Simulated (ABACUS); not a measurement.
# VO2 (P-1) in ABACUS: reference runs

Reference runs on VO2: the cell as given and a disturbed copy.

Everything below comes from runs of ABACUS 3.10.1. Logs are shortened: lines on timing, memory, paths and dates and some standing lists are left out, and cuts for length are marked.

## (1) The structure

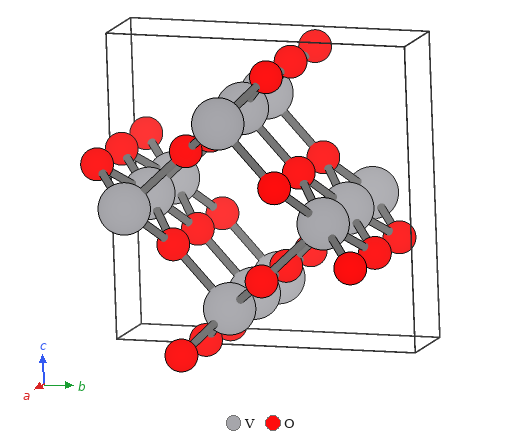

The structure, seen slightly off an axis (vanadium grey, oxygen red).

The cell comes from a database or a generator and needn't be the stable form of this composition.

## (2) Single point, PBE, collinear spin, ferromagnetic start

Contents of INPUT:

```
INPUT_PARAMETERS
suffix              VO2
calculation         scf
basis_type          pw
pseudo_dir          ./
symmetry            1
dft_functional      pbe
ecutwfc             84
pseudo_rcut         10
nspin               2
nbands              64
ks_solver           dav
smearing_method     fd
smearing_sigma      0.00367493
scf_thr             1e-08
scf_nmax            100
mixing_type         broyden
mixing_beta         0.4
cal_force           1
cal_stress          1
kpar                4
```

Contents of STRU:

```
ATOMIC_SPECIES
V 50.9415 V.upf
O 15.9990 O.upf

LATTICE_CONSTANT
1.8897261246

LATTICE_VECTORS
2.9329758316 0.0000000000 0.0000000000
1.1360450753 7.2714389683 0.0000000000
1.2852847773 -0.0014234636 7.3028941829

ATOMIC_POSITIONS
Direct

V
0.0
4
0.3329010000 0.8188680000 0.4814250000 1 1 1 mag 2
0.8263880000 0.5185210000 0.8194710000 1 1 1 mag 2
0.1736120000 0.4814790000 0.1805290000 1 1 1 mag 2
0.6670990000 0.1811320000 0.5185750000 1 1 1 mag 2

O
0.0
8
0.2148120000 0.6341700000 0.9461700000 1 1 1 mag 0
0.8240000000 0.9461110000 0.3663330000 1 1 1 mag 0
0.7851880000 0.3658300000 0.0538300000 1 1 1 mag 0
0.1760000000 0.0538890000 0.6336670000 1 1 1 mag 0
0.1300160000 0.2962240000 0.3805010000 1 1 1 mag 0
0.5186040000 0.6210170000 0.2937060000 1 1 1 mag 0
0.4813960000 0.3789830000 0.7062940000 1 1 1 mag 0
0.8699840000 0.7037760000 0.6194990000 1 1 1 mag 0
```

Contents of KPT:

```
K_POINTS
0
Gamma
9 4 4 0 0 0
```

Potentials or basis: PseudoDojo NC SR 0.4.1 PBE standard, plane waves.

Started as:

```console
$ OMP_NUM_THREADS=1 mpirun -np 4 abacus > log
```

running log:

```text
ABACUS v3.10.1

               Atomic-orbital Based Ab-initio Computation at UStc

 ------------------------------------------------------------------------------------

 READING GENERAL INFORMATION
                           global_out_dir = OUT.VO2/
                           global_in_card = INPUT
                               pseudo_dir = ./
                              orbital_dir =
                                    DSIZE = 4
                                    GSIZE = 1
[... 5 lines left out ...]

 READING ATOM TYPE 1
                               atom label = V
                      L=0, number of zeta = 1
                      L=1, number of zeta = 1
                      L=2, number of zeta = 1
             number of atom for this type = 4
               magnetization of element 1 = 2

 READING ATOM TYPE 2
                               atom label = O
                      L=0, number of zeta = 1
                      L=1, number of zeta = 1
                      L=2, number of zeta = 1
             number of atom for this type = 8
               magnetization of element 2 = 0

                        TOTAL ATOM NUMBER = 12
DIRECT COORDINATES
    atom                   x                   y                   z     mag                  vx                  vy                  vz
taud_V1            0.3329010000        0.8188680000        0.4814250000  2.0000        0.0000000000        0.0000000000        0.0000000000
taud_V2            0.8263880000        0.5185210000        0.8194710000  2.0000        0.0000000000        0.0000000000        0.0000000000
taud_V3            0.1736120000        0.4814790000        0.1805290000  2.0000        0.0000000000        0.0000000000        0.0000000000
taud_V4            0.6670990000        0.1811320000        0.5185750000  2.0000        0.0000000000        0.0000000000        0.0000000000
taud_O1            0.2148120000        0.6341700000        0.9461700000  0.0000        0.0000000000        0.0000000000        0.0000000000
taud_O2            0.8240000000        0.9461110000        0.3663330000  0.0000        0.0000000000        0.0000000000        0.0000000000
taud_O3            0.7851880000        0.3658300000        0.0538300000  0.0000        0.0000000000        0.0000000000        0.0000000000
taud_O4            0.1760000000        0.0538890000        0.6336670000  0.0000        0.0000000000        0.0000000000        0.0000000000
taud_O5            0.1300160000        0.2962240000        0.3805010000  0.0000        0.0000000000        0.0000000000        0.0000000000
taud_O6            0.5186040000        0.6210170000        0.2937060000  0.0000        0.0000000000        0.0000000000        0.0000000000
taud_O7            0.4813960000        0.3789830000        0.7062940000  0.0000        0.0000000000        0.0000000000        0.0000000000
taud_O8            0.8699840000        0.7037760000        0.6194990000  0.0000        0.0000000000        0.0000000000        0.0000000000

                          Volume (Bohr^3) = 1051.04
                             Volume (A^3) = 155.748

[... 239 lines left out ...]
     dq(describe PAO in reciprocal space) = 0.01
                                    max q = 1104

 number of pseudo atomic orbitals for V is 4
WARNING: norm of atomic wavefunction # 3 of atomic type V is 0.999996, renormalized
WARNING: norm of atomic wavefunction # 4 of atomic type V is 0.999746, renormalized

 number of pseudo atomic orbitals for O is 2

 -------------------------------------------
 SELF-CONSISTENT
 -------------------------------------------
                                 init_chg = atomic

 PW ALGORITHM --------------- ION=   1  ELEC=   1--------------------------------

          total magnetism (Bohr mag/cell) = 4
       absolute magnetism (Bohr mag/cell) = 4.46329
                        nelec for spin up = 52
                      nelec for spin down = 48
[... 273 lines left out ...]
 Density error is 5.22260720272e-09
                          Error Threshold = 3.40796826512e-11
----------------------------------------------------------
     Energy           Rydberg                 eV
----------------------------------------------------------
 E_KohnSham     -855.8154600564      -11643.9666932587
 E_KS(sigma->0) -855.8136392000      -11643.9419192363
 E_Harris       -855.8156408113      -11643.9691525556
 E_band         -94.4416742464       -1284.9448984109
 E_one_elec     -666.5191031930      -9068.4576292749
 E_Hartree      369.0867813699       5021.6832831112
 E_xc           -157.6648730002      -2145.1406472489
 E_Ewald        -400.7146235203      -5452.0021518012
 E_entropy(-TS) -0.0036417128        -0.0495480449
 E_descf        0.0000000000         0.0000000000
 E_exx          0.0000000000         0.0000000000
 E_Fermi        0.5036779875         6.8528905867
----------------------------------------------------------

 charge density convergence is achieved
 final etot is -11643.966693 eV
 EFERMI = 6.8528905867 eV

 STATE ENERGY(eV) AND OCCUPATIONS    NSPIN == 2
SPIN UP :
 1/19 kpoint (Cartesian) = 0.0000 0.0000 0.0000 (13627 pws)
       1       -59.2237     0.00694444
       2       -59.2144     0.00694444
       3       -59.2082     0.00694444
       4       -59.1993     0.00694444
       5       -33.1445     0.00694444
       6       -33.1189     0.00694444
[... 386 lines left out ...]
      63        9.93140    2.52969e-29
      64        10.3551    5.27756e-33

[... levels at 32 further k points ...]

------------------------------------------------------------------------------------------
 TOTAL-FORCE (eV/Angstrom)
------------------------------------------------------------------------------------------
                        V1        -0.1232422209        -0.0717190688        -0.4689136325
                        V2        -0.2167849651         0.4885178130        -0.1471939630
                        V3         0.2167849651        -0.4885178130         0.1471939630
                        V4         0.1232422209         0.0717190688         0.4689136325
                        O1         0.3958577380        -0.5946702626         0.0424410915
                        O2         0.3749420267         0.0428482194         0.5948240646
                        O3        -0.3958577380         0.5946702626        -0.0424410915
                        O4        -0.3749420267        -0.0428482194        -0.5948240646
                        O5         0.1700738133         0.3058116553        -0.3307656631
                        O6         0.1221382982         0.2799910023         0.2678949883
                        O7        -0.1221382982        -0.2799910023        -0.2678949883
                        O8        -0.1700738133        -0.3058116553         0.3307656631
------------------------------------------------------------------------------------------

----------------------------------------------------------------
 TOTAL-STRESS (KBAR)
----------------------------------------------------------------
       -91.6905972131        28.7835005820         7.7563952874
        28.7835005820       -63.6925376729         0.7914872913
         7.7563952874         0.7914872913       -65.6641734683
----------------------------------------------------------------
 TOTAL-PRESSURE: -73.682436 KBAR

 --------------------------------------------
 !FINAL_ETOT_IS -11643.9666932587388146 eV
 --------------------------------------------
```

stdout:

```text
ABACUS v3.10.1

               Atomic-orbital Based Ab-initio Computation at UStc

%%%%%%%%%%%%%%%%%%%%%%%%%%%%%%%%%%%%%%%%%%%%%%%%%%%%%%%%%%%%%%%%%%%%%%%%%%%%%%%%%%%%%%%%%%%%%%%%%%%%%%%%%
 Warning: the number of valence electrons in pseudopotential > 5 for V: [Ar] 3d3 4s2
[... 44 lines left out ...]
 TOTAL-STRESS (KBAR)
----------------------------------------------------------------
       -91.6905972131        28.7835005820         7.7563952874
        28.7835005820       -63.6925376729         0.7914872913
         7.7563952874         0.7914872913       -65.6641734683
----------------------------------------------------------------
 TOTAL-PRESSURE: -73.682436 KBAR
```

Run time: 16 min. Hardware: 4 MPI ranks of Intel Xeon 6975P-C (Granite Rapids), shared host; peak memory 3.6 GiB.

Results:

```yaml
Free_energy: -11643.9667 eV
Pressure: -7.4 GPa
Largest_force: 0.716 eV/Å
Band_gap_on_the_k_mesh: none (metal or under the smearing width)
Net_moment: 4.00 μB per cell
Absolute_moment: 5.16 μB per cell
```

Forces on the atoms (eV/Å):
```
V   -0.123 -0.072 -0.469
V   -0.217  0.489 -0.147
V    0.217 -0.489  0.147
V    0.123  0.072  0.469
O    0.396 -0.595  0.042
O    0.375  0.043  0.595
O   -0.396  0.595 -0.042
O   -0.375 -0.043 -0.595
O    0.170  0.306 -0.331
O    0.122  0.280  0.268
O   -0.122 -0.280 -0.268
O   -0.170 -0.306  0.331
```

Stress tensor (GPa, compression positive):
```
-9.17  2.88  0.78
 2.88 -6.37  0.08
 0.78  0.08 -6.57
```

Levels at points of the mesh, in eV from the Fermi level:
Spin up:
```tsv
k point	band 49	band 50	band 51	band 52	band 53	band 54	band 55	band 56
(0.00, 0.00, 0.00)	-0.38	-0.25	-0.21	-0.21	-0.07	0.08	0.08	0.13
(0.00, 0.50, 0.00)	-0.42	-0.34	-0.30	-0.23	0.00	0.02	0.12	0.20
(0.00, 0.00, 0.50)	-0.48	-0.29	-0.22	-0.20	-0.07	0.03	0.15	0.21
(0.00, 0.50, 0.50)	-0.60	-0.19	-0.16	-0.14	-0.14	0.01	0.11	0.17
```
Spin down:
```
           k point  band 46  band 47  band 48  band 49  band 50  band 51
(0.00, 0.00, 0.00)    -2.33    -2.20    -2.17     0.66     0.90     0.90
(0.00, 0.50, 0.00)    -2.54    -2.13    -2.06     0.69     0.74     0.92
(0.00, 0.00, 0.50)    -2.56    -2.11    -2.06     0.71     0.73     0.90
(0.00, 0.50, 0.50)    -2.53    -2.31    -2.04     0.77     0.80     0.84
```

Caveat: there are fewer bands than atomic start orbitals, so a level may be missed at k points of high symmetry; semilocal functionals often make such compounds metallic where correlation or magnetic order opens a gap, which also shifts bond lengths.

## (3) Single point, PBE, collinear spin, ferromagnetic start (atoms moved at random, drawn with an rms of 0.05 Å)

INPUT is that of step 2.

Contents of STRU:

```
ATOMIC_SPECIES
V 50.9415 V.upf
O 15.9990 O.upf

LATTICE_CONSTANT
1.8897261246

LATTICE_VECTORS
2.9329758316 0.0000000000 0.0000000000
1.1360450753 7.2714389683 0.0000000000
1.2852847773 -0.0014234636 7.3028941829

ATOMIC_POSITIONS
Direct

V
0.0
4
0.3398010000 0.8166220000 0.4808630000 1 1 1 mag 2
0.8382010000 0.5180190000 0.8149850000 1 1 1 mag 2
0.1783110000 0.4806450000 0.1755820000 1 1 1 mag 2
0.6507820000 0.1832090000 0.5157530000 1 1 1 mag 2

O
0.0
8
0.2269470000 0.6328210000 0.9454310000 1 1 1 mag 0
0.8110370000 0.9507960000 0.3735480000 1 1 1 mag 0
0.7923190000 0.3651640000 0.0485780000 1 1 1 mag 0
0.1800730000 0.0556550000 0.6291050000 1 1 1 mag 0
0.1100450000 0.2953300000 0.3825340000 1 1 1 mag 0
0.5386450000 0.6215080000 0.2957760000 1 1 1 mag 0
0.4706120000 0.3726580000 0.7108960000 1 1 1 mag 0
0.8796070000 0.7002900000 0.6203670000 1 1 1 mag 0
```

KPT is that of step 2.

Potentials or basis: PseudoDojo NC SR 0.4.1 PBE standard, plane waves.

Started as:

```console
$ OMP_NUM_THREADS=1 mpirun -np 4 abacus > log
```

running log:

```text
ABACUS v3.10.1

               Atomic-orbital Based Ab-initio Computation at UStc

 ------------------------------------------------------------------------------------

 READING GENERAL INFORMATION
                           global_out_dir = OUT.VO2/
                           global_in_card = INPUT
                               pseudo_dir = ./
                              orbital_dir =
                                    DSIZE = 4
                                    GSIZE = 1
[... 5 lines left out ...]

 READING ATOM TYPE 1
                               atom label = V
                      L=0, number of zeta = 1
                      L=1, number of zeta = 1
                      L=2, number of zeta = 1
             number of atom for this type = 4
               magnetization of element 1 = 2

 READING ATOM TYPE 2
                               atom label = O
                      L=0, number of zeta = 1
                      L=1, number of zeta = 1
                      L=2, number of zeta = 1
             number of atom for this type = 8
               magnetization of element 2 = 0

                        TOTAL ATOM NUMBER = 12
DIRECT COORDINATES
[... 614 lines left out ...]
----------------------------------------------------------

 charge density convergence is achieved
 final etot is -11643.91298 eV
 EFERMI = 6.8541020634 eV

 STATE ENERGY(eV) AND OCCUPATIONS    NSPIN == 2
SPIN UP :
 1/19 kpoint (Cartesian) = 0.0000 0.0000 0.0000 (13627 pws)
       1       -59.2322     0.00694444
       2       -59.2223     0.00694444
       3       -59.1883     0.00694444
       4       -59.1778     0.00694444
       5       -33.1551     0.00694444
       6       -33.1089     0.00694444
[... 386 lines left out ...]
      63        9.96003    1.46196e-29
      64        10.3630    4.62330e-33

[... levels at 32 further k points ...]

------------------------------------------------------------------------------------------
 TOTAL-FORCE (eV/Angstrom)
------------------------------------------------------------------------------------------
                        V1        -0.0560837341        -0.0678578443        -0.5134662644
                        V2        -0.1525482825         0.2137406859        -0.1526191095
                        V3         0.1653993824        -0.0735612005         0.2535083773
                        V4         0.1812706669        -0.1739995582         0.9349621097
                        O1         0.2324808315        -0.5334617017         0.1119854436
                        O2         0.6453318648        -0.2422537861        -0.0072941617
                        O3        -0.2712166145         0.5958940552         0.3560799979
                        O4        -0.7642742458        -0.2280951106        -0.1269207869
                        O5         0.6554651364         0.6588981943        -0.7966096217
                        O6        -0.1572439705         0.0174126003        -0.0494854677
                        O7        -0.0819134494         0.1377168833        -0.3995431533
                        O8        -0.3966675853        -0.3044332174         0.3894026367
------------------------------------------------------------------------------------------

----------------------------------------------------------------
 TOTAL-STRESS (KBAR)
----------------------------------------------------------------
       -86.5091079874        31.0308913239        -2.6795130092
        31.0308913239       -61.2370888178        -9.6920993417
        -2.6795130092        -9.6920993417       -52.1028143944
----------------------------------------------------------------
 TOTAL-PRESSURE: -66.616337 KBAR

 --------------------------------------------
 !FINAL_ETOT_IS -11643.9129804721196706 eV
 --------------------------------------------
```

Wall time 20 min (4 MPI ranks of Intel Xeon 6975P-C (Granite Rapids), shared host); peak memory 3.6 GiB.

What came out:

```
Free energy            : -11643.9130 eV
Pressure               : -6.7 GPa
Largest force          : 1.224 eV/Å
Band gap on the k mesh : none (metal or under the smearing width)
Net moment             : 4.00 μB per cell
Absolute moment        : 5.18 μB per cell
```

Forces in eV/Å, atoms in the order of the input:
```
V   -0.056 -0.068 -0.513
V   -0.153  0.214 -0.153
V    0.165 -0.074  0.254
V    0.181 -0.174  0.935
O    0.232 -0.533  0.112
O    0.645 -0.242 -0.007
O   -0.271  0.596  0.356
O   -0.764 -0.228 -0.127
O    0.655  0.659 -0.797
O   -0.157  0.017 -0.049
O   -0.082  0.138 -0.400
O   -0.397 -0.304  0.389
```

Stress tensor (GPa, compression positive):
```
-8.65  3.10 -0.27
 3.10 -6.12 -0.97
-0.27 -0.97 -5.21
```

Caveat: there are fewer bands than atomic start orbitals, so a level may be missed at k points of high symmetry; semilocal functionals often make such compounds metallic where correlation or magnetic order opens a gap, which also shifts bond lengths.
